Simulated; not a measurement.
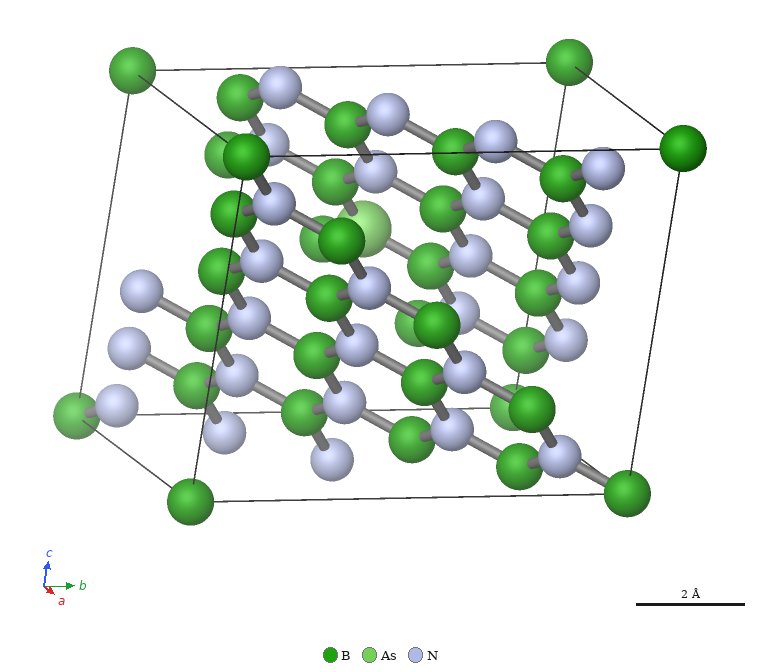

*The structure as given in the input (ball-and-stick view of the cell of the calculation, seen slightly off an axis). An atom can appear more than once, as a periodic image.*

Near neighbours in the periodic cell (some may lie outside the picture): B has 3 N at 1.45 Å; B has 1 As at 1.45 Å and 2 N at 1.45 Å; As has 3 B at 1.45 Å; N has 3 B at 1.45 Å.

**Geometry relaxation of B24AsN23 (part 1 of 3)**

The run: geometry relaxation of B24AsN23 (defect cell, 48 atoms in the cell). Method and program: DFT PBE+D3(BJ), scalar-relativistic, plane waves, PAW, no spin polarisation.

The structure derives from a Materials Project entry. It belongs to a series of runs on one base structure; here: As on a N site (a), charge +0, atoms relaxed at the host's cell.

**The program's output**
```
Engine: dft, aarch64-unknown-linux-gnu
Pseudopotentials: kind: paw
Pseudopotential: B, paw, valence charge 3, recommended cutoff 420 eV (normal), B.paw
Pseudopotential: As, paw, valence charge 15, recommended cutoff 420 eV (normal), As.paw
Pseudopotential: N, paw, valence charge 5, recommended cutoff 420 eV (normal), N.paw
Functional definition: PBE
  parameter kappa = 0.804
  parameter beta = 0.06672455060314922
  exchange = pbe_x(kappa = kappa, mu = beta*pi^2/3)
  correlation = pbe_c(beta = beta)
Crystal: 48 atoms, lattice volume = 430.114 Å³
Basis set: ecut = 420 eV, 8403 PW (Γ), exchange–correlation on 108×120×120 points (8 copies of the dense FFT grid, shifted against one another)
Bands: 149, of which v1, the nominal top of the filled ones, is band 101 counted from 1 (100 counted from 0)
Symmetry: 2 space group operations
Space group: Cm (ITA 8), of the structure as read, at distance tolerance 7.5e-5 Å
k-points: 1
Non-local potential: B, projectors of the file, l = 0: 2, l = 1: 2, l = 2: 1
Non-local potential: As, projectors of the file, l = 0: 2, l = 1: 2, l = 2: 3, l = 3: 1
Non-local potential: N, projectors of the file, l = 0: 2, l = 1: 2, l = 2: 1
PAW form: soft (Blöchl's): semilocal exchange-correlation on the pseudo side does not see the compensation charge
PAW one-centre angular grid: B, 110 points (default); XC on 64 Gauss nodes
PAW one-centre angular grid: As, 590 points (default); XC on 64 Gauss nodes
PAW one-centre angular grid: N, 110 points (default); XC on 64 Gauss nodes
Initial density: superposition of atomic densities (neutral atoms: chi_scale 0, normalization atom), corrected by the library's trained network
Initial wavefunctions: pseudopotential atomic-orbital guess
Functional: x = pbe(κ = 0.804, μ = 0.2195149727645171), c = pbe(β = 0.06672455060314922)
SCF iter   1: F=—  HF=-17478.201760 eV  |F-HF|=—  |Δ(HF+E_count)|=         —  Δρ=5.93e-3  dr2=1.17e-1  ethr=1.77e-3  ⟨swp⟩=6.0  Hψ=663  notcnv=0  defer=25
preconditioner: auto → Resta (q_TF=auto, 2.405 Å⁻¹)  ε∞=3.5  [insulator: Δε(μ)=4.197 eV  Ē_g=15.649 eV  σ=0.010 eV  W_gap=1.00  n_scr=96 (ndim 8)  ℏωp=24.8 eV  f_vac=0.002  D(μ)=0.00/eV (n_scr^D=0)  ε∞_Penn≈3.5]
SCF iter   2: F=—  HF=-17478.190314 eV  |F-HF|=—  |Δ(HF+E_count)|=   1.14e-2  Δρ=2.36e-3  dr2=1.33e-2  ethr=5.79e-5  ⟨swp⟩=2.0  Hψ=244  notcnv=0  defer=39
SCF iter   3: F=—  HF=-17478.193677 eV  |F-HF|=—  |Δ(HF+E_count)|=   3.36e-3  Δρ=9.22e-4  dr2=2.12e-3  ethr=6.59e-6  ⟨swp⟩=2.0  Hψ=192  notcnv=0  defer=39
SCF iter   4: F=—  HF=-17478.194679 eV  |F-HF|=—  |Δ(HF+E_count)|=   1.00e-3  Δρ=1.52e-4  dr2=1.22e-4  ethr=1.05e-6  ⟨swp⟩=2.0  Hψ=218  notcnv=0  defer=39
SCF iter   5: F=—  HF=-17478.194759 eV  |F-HF|=—  |Δ(HF+E_count)|=   7.96e-5  Δρ=6.02e-5  dr2=1.60e-5  ethr=6.02e-8  ⟨swp⟩=2.0  Hψ=211  notcnv=0  defer=39
SCF iter   6: F=-17478.194767 eV  HF=-17478.194768 eV  |F-HF|=1.01e-6  |Δ(HF+E_count)|=   8.54e-6  Δρ=2.26e-5  dr2=2.33e-6  ethr=7.74e-9  ⟨swp⟩=15.0  Hψ=1041  notcnv=0
SCF 1 converged in 6 iterations: F = -17478.194767 eV  dr2 = 2.33e-6
  greatest PAW one-centre occupation: 1.000 electrons in one spin orbital (limit 2), on the As atom at site 24 (counted from 0), in its partial waves of l = 2
relax step   1: F+E_penalty+E_count = -17478.19476654 eV  Δ(F+E_penalty+E_count) = +0.000e0 eV  max|allowed force component| = 2.737e1 eV/Å  Δτ_max = 0.0000 Å  (6 SCF iters, dr2 threshold 1.56e-5 eV, accepted)
Initial density: handed on by an earlier stage of this run
Initial wavefunctions: those handed on with the density
iter 1 solved again at ethr=5.42e-4 eV; its pass at ethr=3.10e-3 eV (dr2=1.09e0 eV) is discarded
SCF iter   1: F=—  HF=-17487.475658 eV  |F-HF|=—  |Δ(HF+E_count)|=         —  Δρ=1.91e-2  dr2=1.12e0  ethr=5.42e-4  ⟨swp⟩=1.0  Hψ=567  notcnv=0  defer=33
preconditioner: auto → Resta (q_TF=auto, 2.405 Å⁻¹)  ε∞=3.5  [insulator: Δε(μ)=3.578 eV  Ē_g=15.710 eV  σ=0.010 eV  W_gap=1.00  n_scr=96 (ndim 8)  ℏωp=24.8 eV  f_vac=0.002  D(μ)=0.00/eV (n_scr^D=0)  ε∞_Penn≈3.5]
SCF iter   2: F=—  HF=-17487.218812 eV  |F-HF|=—  |Δ(HF+E_count)|=   2.57e-1  Δρ=9.33e-3  dr2=2.00e-1  ethr=5.42e-4  ⟨swp⟩=2.0  Hψ=220  notcnv=0  defer=33
SCF iter   3: F=—  HF=-17487.178471 eV  |F-HF|=—  |Δ(HF+E_count)|=   4.03e-2  Δρ=1.93e-3  dr2=1.10e-2  ethr=9.92e-5  ⟨swp⟩=3.0  Hψ=283  notcnv=0  defer=39
SCF iter   4: F=—  HF=-17487.174586 eV  |F-HF|=—  |Δ(HF+E_count)|=   3.89e-3  Δρ=4.19e-4  dr2=8.09e-4  ethr=5.43e-6  ⟨swp⟩=2.0  Hψ=220  notcnv=0  defer=39
SCF iter   5: F=—  HF=-17487.174652 eV  |F-HF|=—  |Δ(HF+E_count)|=   6.66e-5  Δρ=1.14e-4  dr2=7.47e-5  ethr=4.95e-8  ⟨swp⟩=14.0  Hψ=903  notcnv=0
SCF iter   6: F=-17487.174680 eV  HF=-17487.174685 eV  |F-HF|=5.04e-6  |Δ(HF+E_count)|=   3.26e-5  Δρ=6.16e-5  dr2=1.47e-5  ethr=3.70e-8  ⟨swp⟩=7.0  Hψ=603  notcnv=0
SCF 2 converged in 6 iterations: F = -17487.174680 eV  dr2 = 1.47e-5
relax step   2: F+E_penalty+E_count = -17487.17467971 eV  Δ(F+E_penalty+E_count) = -8.980e0 eV  max|allowed force component| = 9.751e0 eV/Å  Δτ_max = 0.1683 Å  (6 SCF iters, dr2 threshold 1.00e-4 eV, accepted)
SCF iter   1: F=—  HF=-17489.147811 eV  |F-HF|=—  |Δ(HF+E_count)|=         —  Δρ=1.08e-2  dr2=3.32e-1  ethr=2.19e-3  ⟨swp⟩=4.0  Hψ=354  notcnv=0  defer=34
preconditioner: auto → Resta (q_TF=auto, 2.405 Å⁻¹)  ε∞=3.5  [insulator: Δε(μ)=3.356 eV  Ē_g=15.687 eV  σ=0.010 eV  W_gap=1.00  n_scr=96 (ndim 8)  ℏωp=24.8 eV  f_vac=0.002  D(μ)=0.00/eV (n_scr^D=0)  ε∞_Penn≈3.5]
SCF iter   2: F=—  HF=-17489.077679 eV  |F-HF|=—  |Δ(HF+E_count)|=   7.01e-2  Δρ=5.43e-3  dr2=6.75e-2  ethr=1.64e-4  ⟨swp⟩=2.0  Hψ=281  notcnv=0  defer=40
SCF iter   3: F=—  HF=-17489.065581 eV  |F-HF|=—  |Δ(HF+E_count)|=   1.21e-2  Δρ=1.04e-3  dr2=3.39e-3  ethr=3.34e-5  ⟨swp⟩=2.0  Hψ=218  notcnv=0  defer=40
SCF iter   4: F=—  HF=-17489.064605 eV  |F-HF|=—  |Δ(HF+E_count)|=   9.76e-4  Δρ=2.32e-4  dr2=2.50e-4  ethr=1.68e-6  ⟨swp⟩=2.0  Hψ=218  notcnv=0  defer=40
SCF iter   5: F=-17489.064661 eV  HF=-17489.064655 eV  |F-HF|=5.22e-6  |Δ(HF+E_count)|=   5.07e-5  Δρ=6.64e-5  dr2=2.42e-5  ethr=4.95e-8  ⟨swp⟩=13.0  Hψ=986  notcnv=0
SCF 3 converged in 5 iterations: F = -17489.064661 eV  dr2 = 2.42e-5
  greatest PAW one-centre occupation: 0.999 electrons in one spin orbital (limit 2), on the As atom at site 24 (counted from 0), in its partial waves of l = 2
relax step   3: F+E_penalty+E_count = -17489.06466069 eV  Δ(F+E_penalty+E_count) = -1.890e0 eV  max|allowed force component| = 2.441e0 eV/Å  Δτ_max = 0.1119 Å  (5 SCF iters, dr2 threshold 1.00e-4 eV, accepted)
SCF iter   1: F=—  HF=-17489.572734 eV  |F-HF|=—  |Δ(HF+E_count)|=         —  Δρ=1.11e-2  dr2=7.54e-1  ethr=1.90e-3  ⟨swp⟩=5.0  Hψ=398  notcnv=0  defer=17
preconditioner: auto → Resta (q_TF=auto, 2.405 Å⁻¹)  ε∞=3.5  [insulator: Δε(μ)=3.307 eV  Ē_g=15.664 eV  σ=0.010 eV  W_gap=1.00  n_scr=96 (ndim 8)  ℏωp=24.8 eV  f_vac=0.006  D(μ)=0.00/eV (n_scr^D=0)  ε∞_Penn≈3.5]
SCF iter   2: F=—  HF=-17489.369080 eV  |F-HF|=—  |Δ(HF+E_count)|=   2.04e-1  Δρ=4.74e-3  dr2=1.04e-1  ethr=3.73e-4  ⟨swp⟩=2.0  Hψ=279  notcnv=0  defer=40
SCF iter   3: F=—  HF=-17489.343366 eV  |F-HF|=—  |Δ(HF+E_count)|=   2.57e-2  Δρ=8.07e-4  dr2=1.85e-3  ethr=5.16e-5  ⟨swp⟩=3.0  Hψ=226  notcnv=0  defer=40
SCF iter   4: F=—  HF=-17489.343744 eV  |F-HF|=—  |Δ(HF+E_count)|=   3.78e-4  Δρ=3.37e-4  dr2=4.25e-4  ethr=9.14e-7  ⟨swp⟩=2.0  Hψ=211  notcnv=0  defer=40
SCF iter   5: F=-17489.343729 eV  HF=-17489.343722 eV  |F-HF|=6.99e-6  |Δ(HF+E_count)|=   2.23e-5  Δρ=7.22e-5  dr2=2.67e-5  ethr=4.95e-8  ⟨swp⟩=13.0  Hψ=839  notcnv=0
SCF 4 converged in 5 iterations: F = -17489.343729 eV  dr2 = 2.67e-5
relax step   4: F+E_penalty+E_count = -17489.34372888 eV  Δ(F+E_penalty+E_count) = -2.791e-1 eV  max|allowed force component| = 1.111e0 eV/Å  Δτ_max = 0.2000 Å  (5 SCF iters, dr2 threshold 1.00e-4 eV, accepted)
SCF iter   1: F=—  HF=-17489.756106 eV  |F-HF|=—  |Δ(HF+E_count)|=         —  Δρ=8.05e-3  dr2=4.56e-1  ethr=2.20e-3  ⟨swp⟩=4.0  Hψ=372  notcnv=0  defer=11
preconditioner: auto → Resta (q_TF=auto, 2.405 Å⁻¹)  ε∞=3.5  [insulator: Δε(μ)=3.335 eV  Ē_g=15.649 eV  σ=0.010 eV  W_gap=1.00  n_scr=96 (ndim 8)  ℏωp=24.8 eV  f_vac=0.005  D(μ)=0.00/eV (n_scr^D=0)  ε∞_Penn≈3.5]
SCF iter   2: F=—  HF=-17489.627502 eV  |F-HF|=—  |Δ(HF+E_count)|=   1.29e-1  Δρ=3.28e-3  dr2=6.09e-2  ethr=2.26e-4  ⟨swp⟩=2.0  Hψ=280  notcnv=0  defer=39
SCF iter   3: F=—  HF=-17489.609927 eV  |F-HF|=—  |Δ(HF+E_count)|=   1.76e-2  Δρ=5.80e-4  dr2=9.96e-4  ethr=3.02e-5  ⟨swp⟩=2.0  Hψ=220  notcnv=0  defer=39
SCF iter   4: F=—  HF=-17489.610423 eV  |F-HF|=—  |Δ(HF+E_count)|=   4.96e-4  Δρ=2.17e-4  dr2=1.64e-4  ethr=4.93e-7  ⟨swp⟩=2.0  Hψ=218  notcnv=0  defer=39
SCF iter   5: F=-17489.610412 eV  HF=-17489.610412 eV  |F-HF|=1.66e-7  |Δ(HF+E_count)|=   1.08e-5  Δρ=5.48e-5  dr2=1.39e-5  ethr=3.83e-8  ⟨swp⟩=13.0  Hψ=884  notcnv=0
SCF 5 converged in 5 iterations: F = -17489.610412 eV  dr2 = 1.39e-5
relax step   5: F+E_penalty+E_count = -17489.61041203 eV  Δ(F+E_penalty+E_count) = -2.667e-1 eV  max|allowed force component| = 1.472e0 eV/Å  Δτ_max = 0.1953 Å  (5 SCF iters, dr2 threshold 7.73e-5 eV, accepted)
SCF iter   1: F=—  HF=-17490.145901 eV  |F-HF|=—  |Δ(HF+E_count)|=         —  Δρ=8.16e-3  dr2=4.40e-1  ethr=2.34e-3  ⟨swp⟩=3.0  Hψ=334  notcnv=0  defer=38
preconditioner: auto → Resta (q_TF=auto, 2.405 Å⁻¹)  ε∞=3.5  [insulator: Δε(μ)=3.436 eV  Ē_g=15.636 eV  σ=0.010 eV  W_gap=1.00  n_scr=96 (ndim 8)  ℏωp=24.8 eV  f_vac=0.006  D(μ)=0.00/eV (n_scr^D=0)  ε∞_Penn≈3.5]
SCF iter   2: F=—  HF=-17490.025704 eV  |F-HF|=—  |Δ(HF+E_count)|=   1.20e-1  Δρ=3.39e-3  dr2=5.59e-2  ethr=2.18e-4  ⟨swp⟩=2.0  Hψ=280  notcnv=0  defer=39
SCF iter   3: F=—  HF=-17490.010421 eV  |F-HF|=—  |Δ(HF+E_count)|=   1.53e-2  Δρ=7.03e-4  dr2=1.47e-3  ethr=2.77e-5  ⟨swp⟩=3.0  Hψ=221  notcnv=0  defer=39
SCF iter   4: F=—  HF=-17490.010828 eV  |F-HF|=—  |Δ(HF+E_count)|=   4.07e-4  Δρ=2.37e-4  dr2=2.10e-4  ethr=7.28e-7  ⟨swp⟩=2.0  Hψ=219  notcnv=0  defer=39
SCF iter   5: F=-17490.010834 eV  HF=-17490.010828 eV  |F-HF|=5.31e-6  |Δ(HF+E_count)|=   1.80e-7  Δρ=6.68e-5  dr2=2.22e-5  ethr=4.95e-8  ⟨swp⟩=13.0  Hψ=894  notcnv=0
SCF 6 converged in 5 iterations: F = -17490.010834 eV  dr2 = 2.22e-5
relax step   6: F+E_penalty+E_count = -17490.01083362 eV  Δ(F+E_penalty+E_count) = -4.004e-1 eV  max|allowed force component| = 1.357e0 eV/Å  Δτ_max = 0.1924 Å  (5 SCF iters, dr2 threshold 1.00e-4 eV, accepted)
SCF iter   1: F=—  HF=-17490.631573 eV  |F-HF|=—  |Δ(HF+E_count)|=         —  Δρ=9.77e-3  dr2=5.22e-1  ethr=3.06e-3  ⟨swp⟩=3.0  Hψ=336  notcnv=0  defer=36
preconditioner: auto → Resta (q_TF=auto, 2.405 Å⁻¹)  ε∞=3.5  [insulator: Δε(μ)=3.550 eV  Ē_g=15.615 eV  σ=0.010 eV  W_gap=1.00  n_scr=96 (ndim 8)  ℏωp=24.8 eV  f_vac=0.007  D(μ)=0.00/eV (n_scr^D=0)  ε∞_Penn≈3.5]
SCF iter   2: F=—  HF=-17490.494648 eV  |F-HF|=—  |Δ(HF+E_count)|=   1.37e-1  Δρ=4.33e-3  dr2=7.09e-2  ethr=2.58e-4  ⟨swp⟩=2.0  Hψ=276  notcnv=0  defer=43
SCF iter   3: F=—  HF=-17490.476437 eV  |F-HF|=—  |Δ(HF+E_count)|=   1.82e-2  Δρ=9.64e-4  dr2=2.54e-3  ethr=3.51e-5  ⟨swp⟩=4.0  Hψ=218  notcnv=0  defer=43
SCF iter   4: F=—  HF=-17490.476780 eV  |F-HF|=—  |Δ(HF+E_count)|=   3.43e-4  Δρ=3.03e-4  dr2=3.32e-4  ethr=1.26e-6  ⟨swp⟩=2.0  Hψ=254  notcnv=0  defer=43
SCF iter   5: F=-17490.476815 eV  HF=-17490.476802 eV  |F-HF|=1.29e-5  |Δ(HF+E_count)|=   2.20e-5  Δρ=8.65e-5  dr2=3.79e-5  ethr=4.95e-8  ⟨swp⟩=12.0  Hψ=889  notcnv=0
SCF 7 converged in 5 iterations: F = -17490.476815 eV  dr2 = 3.79e-5
relax step   7: F+E_penalty+E_count = -17490.47681515 eV  Δ(F+E_penalty+E_count) = -4.660e-1 eV  max|allowed force component| = 1.150e0 eV/Å  Δτ_max = 0.1955 Å  (5 SCF iters, dr2 threshold 1.00e-4 eV, accepted)
iter 1 solved again at ethr=4.53e-4 eV; its pass at ethr=3.10e-3 eV (dr2=9.15e-1 eV) is discarded
SCF iter   1: F=—  HF=-17491.222651 eV  |F-HF|=—  |Δ(HF+E_count)|=         —  Δρ=1.52e-2  dr2=9.24e-1  ethr=4.53e-4  ⟨swp⟩=1.0  Hψ=531  notcnv=0  defer=43
preconditioner: auto → Resta (q_TF=auto, 2.405 Å⁻¹)  ε∞=3.5  [insulator: Δε(μ)=3.813 eV  Ē_g=15.572 eV  σ=0.010 eV  W_gap=1.00  n_scr=96 (ndim 8)  ℏωp=24.8 eV  f_vac=0.009  D(μ)=0.00/eV (n_scr^D=0)  ε∞_Penn≈3.5]
SCF iter   2: F=—  HF=-17490.985079 eV  |F-HF|=—  |Δ(HF+E_count)|=   2.38e-1  Δρ=7.14e-3  dr2=1.60e-1  ethr=4.53e-4  ⟨swp⟩=4.0  Hψ=187  notcnv=0  defer=43
SCF iter   3: F=—  HF=-17490.947578 eV  |F-HF|=—  |Δ(HF+E_count)|=   3.75e-2  Δρ=1.46e-3  dr2=6.27e-3  ethr=7.90e-5  ⟨swp⟩=4.0  Hψ=219  notcnv=0  defer=43
SCF iter   4: F=—  HF=-17490.947467 eV  |F-HF|=—  |Δ(HF+E_count)|=   1.11e-4  Δρ=4.81e-4  dr2=8.92e-4  ethr=3.10e-6  ⟨swp⟩=2.0  Hψ=278  notcnv=0  defer=43
SCF iter   5: F=—  HF=-17490.947631 eV  |F-HF|=—  |Δ(HF+E_count)|=   1.63e-4  Δρ=1.29e-4  dr2=9.01e-5  ethr=4.41e-7  ⟨swp⟩=2.0  Hψ=207  notcnv=0  defer=43
SCF iter   6: F=-17490.947686 eV  HF=-17490.947679 eV  |F-HF|=7.23e-6  |Δ(HF+E_count)|=   4.83e-5  Δρ=4.02e-5  dr2=9.06e-6  ethr=4.46e-8  ⟨swp⟩=14.0  Hψ=843  notcnv=0
SCF 8 converged in 6 iterations: F = -17490.947686 eV  dr2 = 9.06e-6
relax step   8: F+E_penalty+E_count = -17490.94768620 eV  Δ(F+E_penalty+E_count) = -4.709e-1 eV  max|allowed force component| = 6.022e-1 eV/Å  Δτ_max = 0.1949 Å  (6 SCF iters, dr2 threshold 1.00e-4 eV, accepted)
iter 1 solved again at ethr=1.26e-3 eV; its pass at ethr=3.10e-3 eV (dr2=2.55e0 eV) is discarded
SCF iter   1: F=—  HF=-17491.655409 eV  |F-HF|=—  |Δ(HF+E_count)|=         —  Δρ=2.65e-2  dr2=2.60e0  ethr=1.26e-3  ⟨swp⟩=1.0  Hψ=581  notcnv=0  defer=41
preconditioner: auto → Resta (q_TF=auto, 2.405 Å⁻¹)  ε∞=3.6  [insulator: Δε(μ)=3.632 eV  Ē_g=15.509 eV  σ=0.010 eV  W_gap=1.00  n_scr=96 (ndim 8)  ℏωp=24.8 eV  f_vac=0.028  D(μ)=0.00/eV (n_scr^D=0)  ε∞_Penn≈3.6]
SCF iter   2: F=—  HF=-17491.021900 eV  |F-HF|=—  |Δ(HF+E_count)|=   6.34e-1  Δρ=1.27e-2  dr2=4.79e-1  ethr=1.26e-3  ⟨swp⟩=3.0  Hψ=196  notcnv=0  defer=41
SCF iter   3: F=—  HF=-17490.924661 eV  |F-HF|=—  |Δ(HF+E_count)|=   9.72e-2  Δρ=2.55e-3  dr2=2.02e-2  ethr=2.37e-4  ⟨swp⟩=3.0  Hψ=197  notcnv=0  defer=43
SCF iter   4: F=—  HF=-17490.924154 eV  |F-HF|=—  |Δ(HF+E_count)|=   5.07e-4  Δρ=8.40e-4  dr2=3.13e-3  ethr=1.00e-5  ⟨swp⟩=2.0  Hψ=242  notcnv=0  defer=43
SCF iter   5: F=—  HF=-17490.924915 eV  |F-HF|=—  |Δ(HF+E_count)|=   7.61e-4  Δρ=2.13e-4  dr2=3.45e-4  ethr=1.55e-6  ⟨swp⟩=2.0  Hψ=159  notcnv=0  defer=43
SCF iter   6: F=—  HF=-17490.925061 eV  |F-HF|=—  |Δ(HF+E_count)|=   1.47e-4  Δρ=8.27e-5  dr2=3.33e-5  ethr=1.71e-7  ⟨swp⟩=2.0  Hψ=179  notcnv=0  defer=43
SCF iter   7: F=-17490.925075 eV  HF=-17490.925073 eV  |F-HF|=1.31e-6  |Δ(HF+E_count)|=   1.23e-5  Δρ=2.46e-5  dr2=2.46e-6  ethr=1.65e-8  ⟨swp⟩=12.0  Hψ=773  notcnv=0
SCF 9 converged in 7 iterations: F = -17490.925075 eV  dr2 = 2.46e-6
relax step   9: F+E_penalty+E_count = -17490.92507478 eV  Δ(F+E_penalty+E_count) = +2.261e-2 eV  max|allowed force component| = 1.949e0 eV/Å  Δτ_max = 0.2000 Å  (7 SCF iters, dr2 threshold 9.95e-5 eV, rejected (line search))
iter 1 solved again at ethr=6.34e-4 eV; its pass at ethr=3.10e-3 eV (dr2=1.28e0 eV) is discarded
```

Time and hardware: a run of the PBE+D3(BJ) relaxation behind this (48 atoms in its input) needed 55 s (wall time) on 4 threads of Arm Neoverse N1, with a peak memory of 0.6 GiB. Launch command: `dft run input.yaml --threads 4 --pin off --max-ram 8192MiB --backend cpu --events-out ev --progress --plain --runs-dir out`. The machine was shared with other jobs. The program was a development build.
